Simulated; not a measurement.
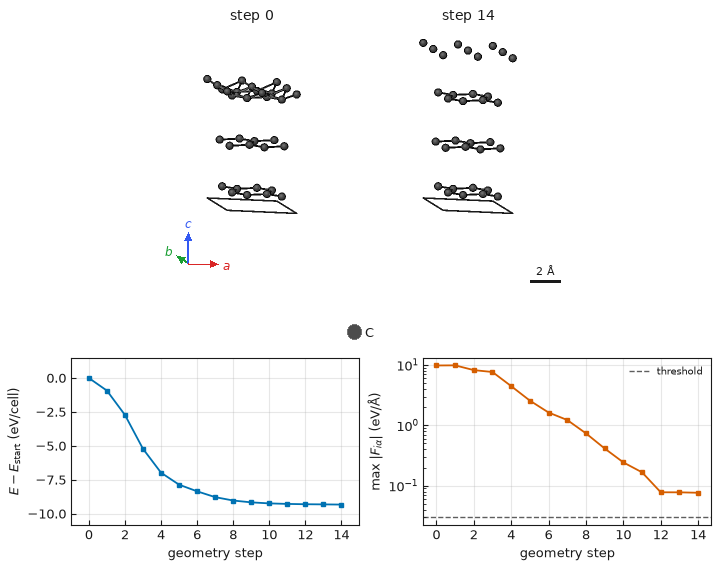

First and last geometry of a constrained relaxation of a slab of composition C (cut from the Fmmm phase), with the history of the run. The picture is a ball-and-stick view of the 2 × 2 repeat of the cell, outlined in the plane, without the vacuum, seen slightly off an axis.

Case: C put at a hollow C-C site. The slab is the (0 0 1) face of C with C on it. 2 atoms are held fixed.

Level of theory: DFT PBE+D3(BJ), scalar-relativistic, plane waves, PAW.

The input:
```yaml
crystal:
  lattice:
    - [2.4656258795, 0.0, 0.0]
    - [-1.2328129398, 2.1341717714, 0.0]
    - [0.0, 0.0, 25.7842703295]
  atoms:
    - { symbol: C, position: [0.6666996623, 0.3333993247, 0.3296583495] }
    - { symbol: C, position: [0.3333003376, 0.6666006753, 0.3296583495] }
    - { symbol: C, position: [0.1666996624, 0.3333993247, 0.4612166648] }
    - { symbol: C, position: [0.8333003376, 0.6666006753, 0.4612166648] }
    - { symbol: C, position: [0.6666996623, 0.3333993247, 0.59277498] }
    - { symbol: C, position: [0.3333003376, 0.6666006753, 0.59277498] }
    - { symbol: C, position: [0.0, 0.0, 0.6137179811], spin: 2.0 }
basis:
  ecutwfc: 420
kpoints:
  mp_grid: { grid: [12, 12, 1] }
hamiltonian:
  xc: pbe
  dispersion: d3bj
scf:
  occupations: { method: gaussian, width: 0.05 }
output:
  forces: true
  eigenvalues: true
  populations: true
  write_density: true
  write_potential: true
  elf: true
  volumetric_format: npy
magnetization:
  spin_polarized: true
relax:
  adjacent_minimum: "off"
  f_tol: 0.03
  max_steps: 70
  constraints: [{ sites: [0, 1] }]
efield:
  axis: 3
  dipole_correction: true
  ramp_width: 0.04
```

Launched with:
```bash
dft run input.yaml --threads 1 --pin off --max-ram 2560MiB --backend cpu --events-out ev --progress --plain --runs-dir out
```

### What do the curves and the structures tell?

The run was cut off at its time limit before the relaxation converged, so the last structure is only a point on the way. C7 moves most: 2.53 Å along the normal (+c). The lattice vectors keep their values. Near-neighbour distances that change, for instance: C5–C7 1.522 → 3.583 Å. Near contacts open: C5–C7 (1.52 → 3.58 Å), C6–C7 (1.52 → 3.58 Å). Over 14 geometry steps the energy falls by 9.323 eV per cell of the calculation. The largest force component goes from 9.8 to 0.076 eV/Å. The program noted that the starting moments weren't kept.

Limits of the set-up: the periodic images lie only 2.5 Å apart, so the values are limited by the cell's size.

Timing: the PBE+D3(BJ) relaxation behind this (7 atoms in its input) was stopped at its time limit after 13 min of wall time on one thread of Arm Neoverse V2, with a peak memory of 0.5 GiB. The host was shared with other jobs. The program was a development build.
